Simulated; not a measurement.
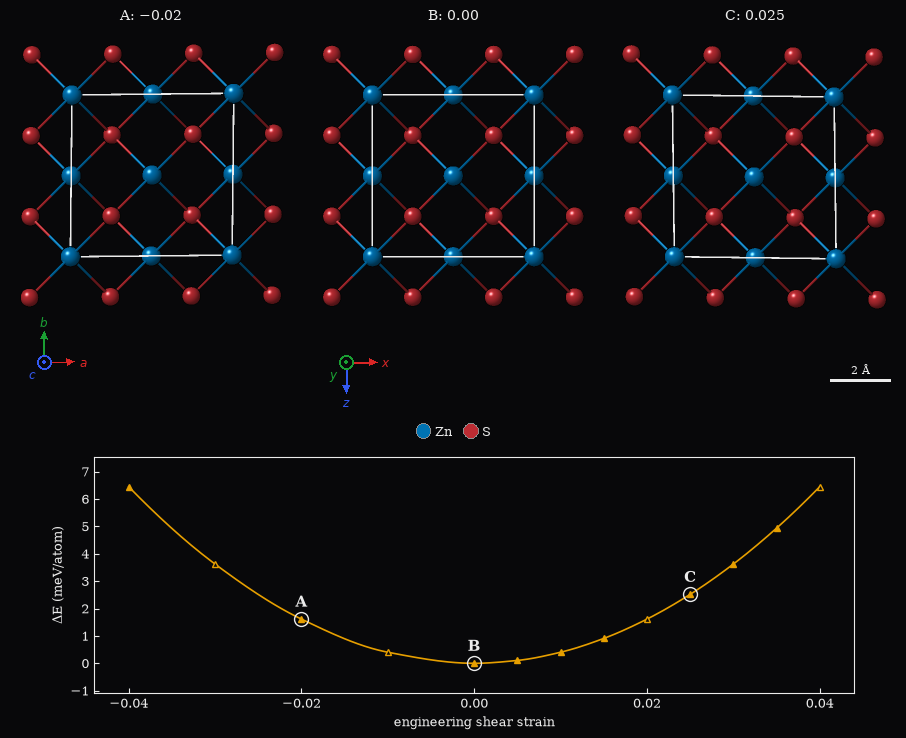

A scan of a crystal of ZnS (F-43m): the cell is strained in shear in the xz plane, with the atoms kept at their fractional coordinates. x, y and z are the Cartesian axes of the input. The lettered frames are marked on the plot. Hollow markers are points alike by symmetry, not computed again. A ball-and-stick model of the conventional cell (4 times the calculation's cell), seen along the c axis. Lengths and directions refer to the drawn axes.

These are results of DFT PBE, scalar-relativistic, plane waves, PAW, not measurements. (plane-wave cutoff 420 eV; k-point mesh 8 × 8 × 8; occupations gaussian; smearing width 0.05 eV; no spin polarisation). Energies (free energies at the smearing named) are counted from the relaxed crystal.

> Read off the main features of the energy profile.

Of the computed points the lowest is at the strain 0.00, 0.00 meV/atom. At the ends of the scan the energy is 6.45 meV/atom (−0.04) and 6.45 meV/atom (0.04). The curvature at zero strain, (1/V) d²E/dε², is about 64 GPa; it is C₅₅ with clamped ions. The distortion takes the space group from F-43m to Imm2. At the strain −0.04 the cell of the drawing goes a 5.443 → 5.444 Å, b 5.443 → 5.444 Å, γ 90.0° → 87.7°.

Timing: 9 of the runs behind this (PBE single point; inputs of 2 atoms) took 0.44 to 6.2 s of wall time each (median 4.4 s), on 1 to 2 threads of AMD EPYC 9R45 (Zen 5) or Intel Xeon Platinum 8488C (Sapphire Rapids). The hosts were shared with other jobs. The program was a development build.
